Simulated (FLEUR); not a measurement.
**Energy of C along an even scaling of the cell**

System: C (P6₃/mmc, 4 atoms in the cell).
Method: Kohn-Sham DFT of a periodic cell, revPBE, all-electron, no spin polarisation (FLEUR MaX-R8.1 (later development tree)).

The 5 runs differ only in the geometry, by an even scaling of the cell at fixed fractional positions. The structure derives from an entry of the Crystallography Open Database.

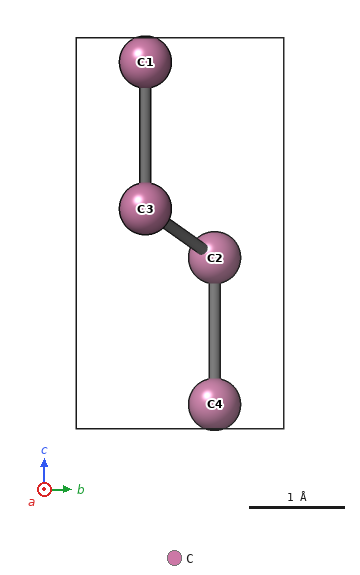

Figure 1. The structure of run 3 (ball-and-stick view of the cell of the calculation, along the a axis; atoms are numbered from 1 in the order of the input).

**Input of run 3**
```
<?xml version="1.0" encoding="UTF-8" standalone="no"?>
<fleurInput fleurInputVersion="0.39">
   <comment>
      C                                                                                                   
   </comment>
   <calculationSetup>
      <cutoffs Kmax="5.5" Gmax="17.0" GmaxXC="17.0" numbands="0"/>
      <scfLoop itmax="60" minDistance="0.00001" maxIterBroyd="15" imix="Anderson" alpha="0.05" precondParam="0.0" spinf="2.0" sdNocoIR="T"/>
      <coreElectrons ctail="T" frcor="F" kcrel="0" coretail_lmax="0"/>
      <xcFunctional name="rpbe" relativisticCorrections="F"/>
      <magnetism jspins="1"/>
      <soc l_soc="F" theta="0.0" phi="0.0" spav="F"/>
      <expertModes spex="0" secvar="F"/>
      <geometryOptimization l_f="F" forcealpha="1.0" forcemix="BFGS" epsdisp="0.00001" epsforce="0.00001"/>
      <ldaU l_linMix="F" mixParam="0.05" spinf="1.0"/>
   </calculationSetup>
   <cell>
      <bzIntegration valenceElectrons="16.0" mode="hist" fermiSmearingEnergy="0.00183747">
         <kPointListSelection listName="default-1"/>
         <!-- k-points included here -->
         <xi:include xmlns:xi="http://www.w3.org/2001/XInclude" href="kpts.xml"> </xi:include>
      </bzIntegration>
      <!-- symmetry operations included here -->
      <xi:include xmlns:xi="http://www.w3.org/2001/XInclude" href="sym.xml"> </xi:include>
      <bulkLattice scale="1.0000000000">
         <bravaisMatrix>
            <row-1>    4.7660782588536597     0.0000000000000000     0.0000000000000000</row-1>
            <row-2>   -2.3830391294268298     4.1275448486208255     0.0000000000000000</row-2>
            <row-3>    0.0000000000000000     0.0000000000000000     7.7830260167775593</row-3>
         </bravaisMatrix>
      </bulkLattice>
   </cell>
   <atomSpecies>
      <species name="Carbon (C)" element="C" atomicNumber="6">
         <mtSphere radius="1.31" gridPoints="447" logIncrement="0.023"/>
         <atomicCutoffs lmax="8" lnonsphr="6"/>
         <electronConfig flipSpins="F">
            <coreConfig>(1s1/2)</coreConfig>
            <valenceConfig>(2s1/2) (2p1/2) (2p3/2)</valenceConfig>
            <stateOccupation state="(2p1/2)" spinUp="0.333333" spinDown="0.333333"/>
            <stateOccupation state="(2p3/2)" spinUp="0.666667" spinDown="0.666667"/>
         </electronConfig>
         <energyParameters s="2" p="2" d="3" f="4"/>
         <lo type="SCLO" l="0" n="2" eDeriv="2"/>
         <lo type="SCLO" l="1" n="2" eDeriv="2"/>
         <lo type="SCLO" l="2" n="3" eDeriv="2"/>
      </species>
   </atomSpecies>
   <atomGroups>
      <atomGroup species="Carbon (C)">
         <relPos label="                   1">-1.000/3.000 1.000/3.000 -1.000/16.000</relPos>
         <relPos label="                   2">1.000/3.000 -1.000/3.000 7.000/16.000</relPos>
         <relPos label="                   3">-1.000/3.000 1.000/3.000 -7.000/16.000</relPos>
         <relPos label="                   4">1.000/3.000 -1.000/3.000 1.000/16.000</relPos>
         <force calculate="T" relaxXYZ="TTT"/>
      </atomGroup>
   </atomGroups>
   <output dos="F" band="F" slice="F">
      <checks vchk="F" cdinf="F"/>
      <bandDOS minEnergy="-.5*Htr" maxEnergy="0.5*Htr" sigma="0.015" storeEVData="T"/>
      <vacuumDOS vacdos="F" integ="F" star="F" nstars="0" locx1="0.0" locy1="0.0" locx2="0.0" locy2="0.0" nstm="0" tworkf="0.0"/>
      <unfoldingBand unfoldBand="F" supercellX="1" supercellY="1" supercellZ="1"/>
      <plotting iplot="0" polar="F">
         <plot TwoD="T" vec1="  1.0  0.0  0.0" vec2="  0.0  1.0  0.0" vec3="  0.0  0.0  1.0" zero="  0.0  0.0  0.0" file="plot"/>
      </plotting>
      <chargeDensitySlicing numkpt="0" minEigenval="0.0" maxEigenval="0.0" nnne="0" pallst="F"/>
      <specialOutput eonly="F"/>
      <moessbauerParams electricFieldGradient="T" isomerShift="T" coreHyperfine="T" valenceHyperfine="T"/>
      <magneticCircularDichroism mcd="F" energyLo="-10.0" energyUp="0.0"/>
   </output>
  <!-- We include the file relax.xml here to enable relaxations (see documentation) -->
  <xi:include xmlns:xi="http://www.w3.org/2001/XInclude" href="relax.xml"> <xi:fallback/> </xi:include>
</fleurInput>
```

Command:
```bash
inpgen -f crystal.txt -profile fastHighL; fleur_MPI
```

Run 2 has the same physical settings and fractional positions; its lattice vectors (Å) are:
```
   2.488013    0.000000    0.000000
  -1.244007    2.154683    0.000000
   0.000000    0.000000    4.062936
```

**Results, with one run withheld**

| run | volume per atom (Å³) | free energy per atom, from the lowest run given (meV) | gap on the mesh (eV) |
| --- | --- | --- | --- |
| 1 | 5.332 | 48.35 | 3.20 |
| 2 | 5.445 | ? | ? |
| 3 | 5.672 | 0.00 | 3.41 |
| 4 | 5.899 | 0.91 | 3.54 |
| 5 | 6.012 | 9.60 | 3.60 |

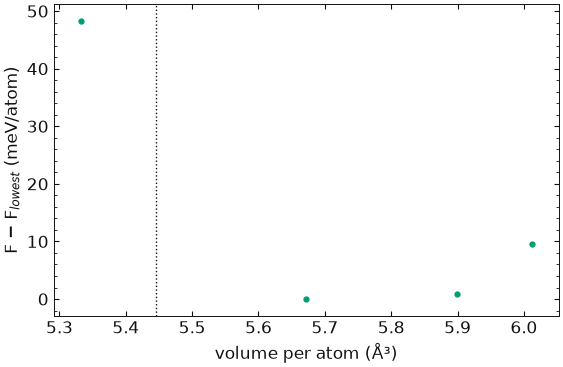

Figure 2. Free energy per atom of the runs given; the dotted line marks run 2.

What should run 2 give?

A quadratic polynomial in V^(−2/3) (the Birch–Murnaghan form), fitted to the 4 runs given, misses them by at most 0.04 meV per atom. With x = V^(−2/3) − 0.31270 Å⁻², it reads F = −1.7633 + 707.75 x + 1.7697e+05 x² (meV per atom). At run 2 it gives 24.73 meV per atom, and the run itself gives 24.75. The fit has its minimum at 5.774 Å³ per atom, where V d²F/dV² gives 421 GPa. Cell shape and fractional positions are held, so this is the stiffness under even scaling; the relaxed bulk modulus wasn't computed. The gap on the mesh goes, without turning, from 3.20 eV in run 1 to 3.60 eV in run 5; run 2 has 3.27 eV. These are gaps of this functional on this mesh, which can miss the band edges; they aren't the measured gap.

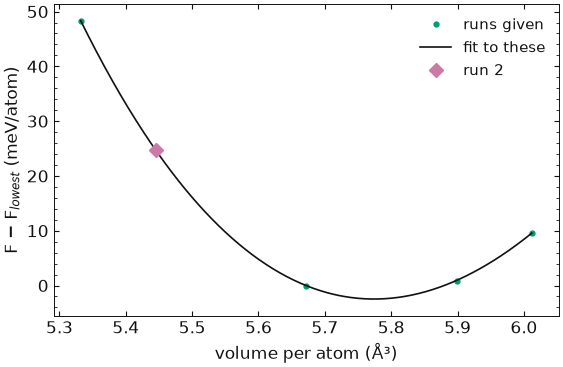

Figure 3. The fit and the withheld run.

**Output (run 2)**
```
Welcome to FLEUR        (www.flapw.de)
      MaX-Release 8.1          (www.max-centre.eu)

 ========== k-point set info ==========
 Selected k-point list: default-1
 k-point list type: mesh
 12 x 12 x 7
 Number of k points: 76

 ------------Calculation Setup---------------------------
 Number of MPI-tasks      :            1
 Number of PE/node        :            1
 Number of OMP-threads    :            1
 Most efficient MPI parallelization for:
           1           2           4          19          38          76
 Additional eigenvalue parallelization possible
 Number of basis functions:          488
 Approximate size of matrices (H+S) per k-point:         0.004 GB
 --------------------------------------------------------

 Iteration:     1   Distance:      26.91098916 me/bohr^3

 Iteration:     2   Distance:      25.35134320 me/bohr^3

 Iteration:     3   Distance:       3.73062664 me/bohr^3

 Iteration:     4   Distance:       2.39503598 me/bohr^3

 Iteration:     5   Distance:       0.28197606 me/bohr^3

 Iteration:     6   Distance:       0.30753024 me/bohr^3

 Iteration:     7   Distance:       0.03131910 me/bohr^3

 Iteration:     8   Distance:       0.01711628 me/bohr^3

 Iteration:     9   Distance:       0.00104213 me/bohr^3

 Iteration:    10   Distance:       0.00040635 me/bohr^3

 Iteration:    11   Distance:       0.00030505 me/bohr^3

 Iteration:    12   Distance:       0.00002691 me/bohr^3

 Iteration:    13   Distance:       0.00000125 me/bohr^3

 ********************************************************************
 Run finished successfully
 Stop message:
   all done
 ********************************************************************
```

Cost: 5 timed runs behind this (revPBE equation of state; inputs of 4 atoms) took 54 to 65 s of wall time each (median 59 s), on one thread of Arm Neoverse V1. The hosts were shared with other jobs, which can slow a run.
